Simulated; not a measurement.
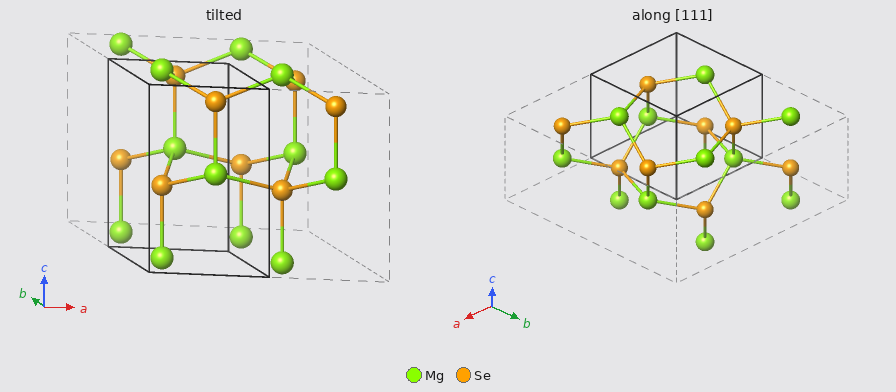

The image is a ball-and-stick drawing of a crystal, viewed slightly off an axis and along [111]. 2×2×1 cells are drawn; the solid outline is the conventional unit cell. Cell: a = 4.064 Å, b = 4.064 Å, c = 6.408 Å, α = 90.00°, β = 90.00°, γ = 120.00°.

Describe the arrangement of the atoms.

Its composition is MgSe. The atoms follow space group P6_3mc (No. 186); the Bravais lattice is primitive hexagonal. This arrangement goes by the name wurtzite. With Z = 2, the cell contains 2 Mg, 2 Se. The neighbours of Mg are four Se in a tetrahedral arrangement at about 2.5 Å. Se sits among four Mg in a tetrahedral arrangement at about 2.5 Å. The bonds build a three-dimensional framework.

Provenance: a structure listed in the Materials Project. Earlier steps of the study may have refined or changed the cell and positions. It went into a calculation with the program.

At this level of theory the cell isn't at rest (compressed, at 10 GPa), so its distances can differ from those at equilibrium, the more so the softer the solid.

Timing: the run behind this (4 atoms in its input, 2 SCF iterations) took 18 s of wall time on one thread of Intel Xeon Platinum 8259CL (Skylake/Cascade Lake), with a peak memory of 0.39 GiB. The host was shared, and the program was a development build.
